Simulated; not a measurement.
The structure in question:

```yaml
crystal:
  lattice:
    - [2.76744, 0.00000, 0.00000]
    - [0.00000, 2.76744, 0.00000]
    - [0.00000, 0.00000, 2.76744]
  atoms:
    - { symbol: Co, position: [0.00000, 0.00000, 0.00000] }
    - { symbol: Co, position: [0.50000, 0.50000, 0.50000] }
```

Give a crystallographic description of this input.

The element is cobalt. The atoms follow space group Im-3m (No. 229); the Bravais lattice is body-centred cubic. The arrangement is known as body-centred cubic (W type). The cell holds two atoms. Each Co atom is coordinated by eight Co in a cubic arrangement at 2.40 Å. Some metal-metal contacts may not be counted. The bonds build a three-dimensional framework.

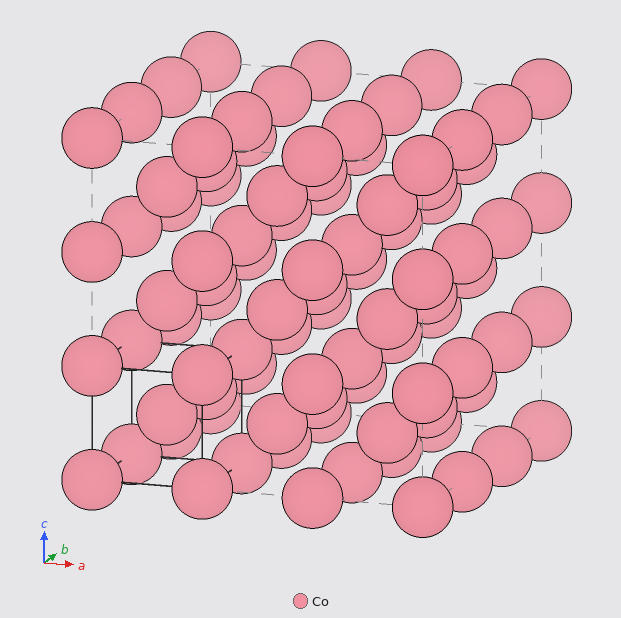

Shown here is a spheres-only view of the crystal, taken slightly off an axis. A block of 3×3×3 cells is shown, with one conventional unit cell in solid outline. Colours: cobalt pink.

The structure comes from a structure listed in the Materials Project. Relaxation method: DFT PBEsol, scalar-relativistic, plane waves, PAW.

The PBEsol cell relaxation behind this needed 34 s on one thread (processor not recorded). The program was a development build.
